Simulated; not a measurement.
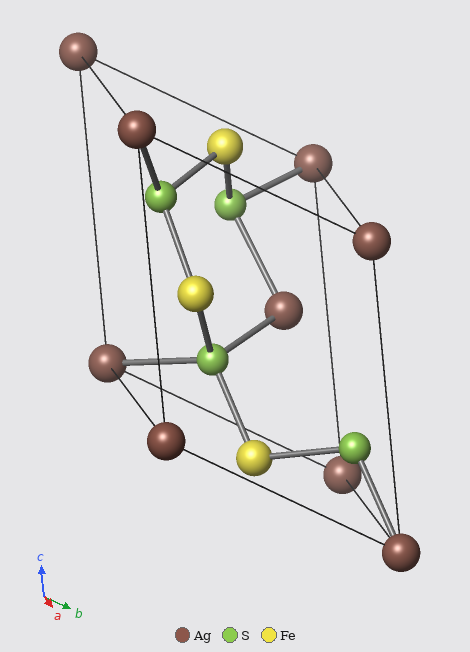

The image is a ball-and-stick drawing of a crystal, viewed slightly off an axis. The cell (the run's own, in a reduced setting) is drawn as a box.

```xyz
8
Lattice="5.6021 0.0000 0.0000 0.0000 5.6021 0.0000 -2.8011 -2.8011 5.0973" Properties=species:S:1:pos:R:3 pbc="T T T"
Ag    0.0000    0.0000    0.0000
Ag    0.0000    2.8011    2.5487
S     1.6246    1.4005    1.2743
S    -1.4005    1.1764    3.8230
S     3.9775    4.2016    1.2743
S     1.4005   -1.1764    3.8230
Fe    2.8011    2.8011    0.0000
Fe    2.8011    0.0000    2.5487
```

The calculation: DFT, PAW plane waves, r2SCAN, with wavefunction cutoff 500 eV, k-points about 0.32 Å⁻¹ apart, tetrahedron occupations, collinear spins.

Q: What magnetic order and moments does the run give?

A: In the lowest state found: antiferromagnetic (within this cell). Site moments: 1 Fe +3.3 μB and 1 Fe −3.3 μB. The net spin moment of the whole cell is 0.0 μB.

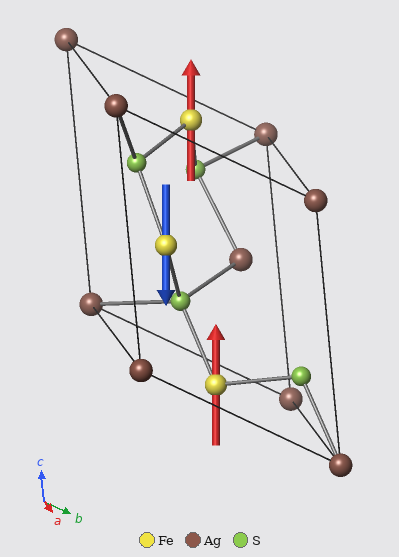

Arrows are the site magnetic moments above 0.25 μB (those induced on non-metal atoms are left out); longer means larger, and red and blue are up and down (without spin-orbit coupling the axis itself is arbitrary).

Origin: a structure as deposited in the Crystallography Open Database, scaled to 97.0 % of the listed volume; unrelaxed. An electronic-structure calculation with the program was run on it.

Cost: the run behind this (8 atoms in its input) took 9.8 min of wall time on one thread (processor not recorded). The program was a development build.
